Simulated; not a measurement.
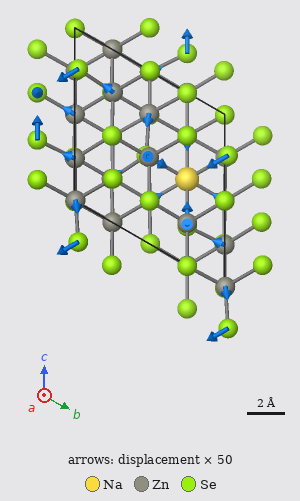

A relaxation of a defect cell of composition NaZn15Se16 (cell charge −1). The starting structure is drawn; blue arrows show the displacements, magnified 50 times.

A ball-and-stick model of the cell of the calculation, seen along the a axis.

The calculation used DFT PBE, scalar-relativistic, plane waves, PAW.

The input:
```yaml
crystal:
  lattice:
    - [-5.7317611755, 5.7317611755, -5.7317611755]
    - [-5.7317611755, -5.7317611755, 5.7317611755]
    - [5.7317611755, 5.7317611755, 5.7317611755]
  atoms:
    - { symbol: Na, position: [0.75, 0.75, 0.5] }
    - { symbol: Zn, position: [0.4953952051, 0.0007066537, 0.5] }
    - { symbol: Zn, position: [0.4953952051, 0.75, 0.7507066537] }
    - { symbol: Zn, position: [0.25, 0.25, 0.5] }
    - { symbol: Zn, position: [0.2553114487, 0.0046047949, 0.7546047949] }
    - { symbol: Zn, position: [0.25, 0.75, 0.0] }
    - { symbol: Zn, position: [0.0007066537, 0.4953952051, 0.5] }
    - { symbol: Zn, position: [0.0046047949, 0.2553114487, 0.7546047949] }
    - { symbol: Zn, position: [0.0046047949, 0.0046047949, 0.0053114487] }
    - { symbol: Zn, position: [0.0007066537, 0.75, 0.2453952051] }
    - { symbol: Zn, position: [0.75, 0.4953952051, 0.7507066537] }
    - { symbol: Zn, position: [0.75, 0.25, 0.0] }
    - { symbol: Zn, position: [0.75, 0.0007066537, 0.2453952051] }
    - { symbol: Zn, position: [0.4992933463, 0.4992933463, -0.0053114487] }
    - { symbol: Zn, position: [0.4992933463, 0.2446885513, 0.2492933463] }
    - { symbol: Zn, position: [0.2446885513, 0.4992933463, 0.2492933463] }
    - { symbol: Se, position: [0.0231013335, 0.0231013335, 0.7731013335] }
    - { symbol: Se, position: [0.75, 0.2465902317, 0.7506589648] }
    - { symbol: Se, position: [0.75, 0.0006589648, -0.0034097683] }
    - { symbol: Se, position: [0.4993410352, 0.4993410352, 0.7459312669] }
    - { symbol: Se, position: [0.5040687331, 0.2534097683, 0.0034097683] }
    - { symbol: Se, position: [0.4993410352, -0.0040687331, 0.2493410352] }
    - { symbol: Se, position: [0.2465902317, 0.75, 0.7506589648] }
    - { symbol: Se, position: [0.2534097683, 0.5040687331, 0.0034097683] }
    - { symbol: Se, position: [0.2534097683, 0.2534097683, 0.2540687331] }
    - { symbol: Se, position: [0.2465902317, 0.0006589648, 0.5] }
    - { symbol: Se, position: [0.0006589648, 0.75, -0.0034097683] }
    - { symbol: Se, position: [-0.0040687331, 0.4993410352, 0.2493410352] }
    - { symbol: Se, position: [0.0006589648, 0.2465902317, 0.5] }
    - { symbol: Se, position: [0.75, 0.75, 0.2268986665] }
    - { symbol: Se, position: [0.75, 0.4768986665, 0.5] }
    - { symbol: Se, position: [0.4768986665, 0.75, 0.5] }
  host:
    lattice:
      - [0.0, 2.8658805878, 2.8658805878]
      - [2.8658805878, 0.0, 2.8658805878]
      - [2.8658805878, 2.8658805878, 0.0]
    atoms:
      - { symbol: Zn, position: [0.0, 0.0, 0.0] }
      - { symbol: Se, position: [0.75, 0.75, 0.75] }
total_charge: -1
basis:
  ecutwfc: 420
  xc_grid: 2
kpoints:
  mp_grid: { grid: [2, 2, 2], shift: [0.5, 0.5, 0.5] }
hamiltonian:
  xc: pbe
scf:
  occupations: { method: gaussian, width: 0.02 }
output:
  forces: true
  stress: false
  eigenvalues: true
  charged_corrections:
    defect_position: [0.75, 0.75, 0.5]
    epsilon: [[10.7895, 0.0, 0.0], [0.0, 10.7895, 0.0], [0.0, 0.0, 10.7895]]
  write_density: true
  write_potential: true
  elf: true
  volumetric_format: npy
relax:
  adjacent_minimum: "off"
  f_tol: 0.03
  max_steps: 40
```

Launched with:
```bash
dft run input.yaml --threads 8 --pin off --max-ram 16384MiB --backend cpu --events-out ev --progress --plain --runs-dir out
```

**Which element moves most?**

Selenium: up to 0.029 Å, against 0.017 Å for zinc.

**Describe the change and its energy.**

The largest moves, 0.029 Å, are those of Se17, Se30, Se31 and Se32. Se30 goes along +c. Largest moves by element: Se 0.029 Å, Zn 0.017 Å. Na stays in place. The cell doesn't change. Among the contacts that change: Na1–Se17 2.711 → 2.682 Å, Zn10–Se30 2.434 → 2.425 Å, Zn10–Se26 2.487 → 2.494 Å. Over 2 geometry steps the energy falls by 15.7 meV per cell of the calculation. Largest force component: 0.075 eV/Å at the start, 0.0074 eV/Å at the end. Cost: 45 s on 8 threads of Arm Neoverse V1 (shared host), peak memory 2.3 GiB.

Limits of the set-up: the cell is charged, on a uniform background, and energies carry no finite-size correction.
